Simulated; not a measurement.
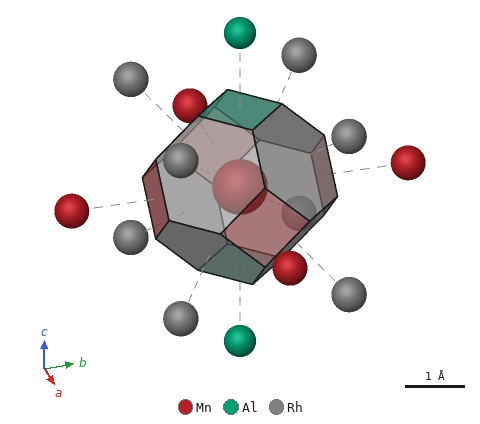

Voronoi cell (the region closer to this atom than to any other), computed from the atomic positions without radii. Central atom: Mn (1b) in MnAlRh₂; faces take the colour of the neighbour behind them. Origin: the end point of a relaxation with the program, DFT PBE, scalar-relativistic, plane waves, PAW.

MnAlRh2, space group P4/mmm (No. 123), a = 3.022 Å, b = 3.022 Å, c = 6.055 Å, α = 90.00°, β = 90.00°, γ = 90.00°

| site | Wyckoff | x | y | z |
| --- | --- | --- | --- | --- |
| Mn | 1b | 0.0000 | 0.0000 | 0.5000 |
| Al | 1a | 0.0000 | 0.0000 | 0.0000 |
| Rh | 2h | 0.5000 | 0.5000 | 0.2432 |

Give the Voronoi index ⟨n3,n4,n5,n6,…⟩ (numbers of faces with 3, 4, 5, 6 … edges).

Answer. 14 faces, index ⟨0,6,0,8⟩: a truncated octahedron, as in the body-centred cubic structure.

Tabulate the neighbours by distance and solid angle.

Answer.
| neighbour | faces | distance (Å) | solid angle (% of sphere) |
| --- | --- | --- | --- |
| Rh | 8 | 2.64 | 77.7 |
| Mn | 4 | 3.02 | 15.3 |
| Al | 2 | 3.03 | 7.0 |

Time and hardware: the PBE cell relaxation behind this (4 atoms in its input) took 3.6 min of wall time on one thread of Arm Neoverse V1, with a peak memory of 0.69 GiB. The host was shared, and the program was a development build.
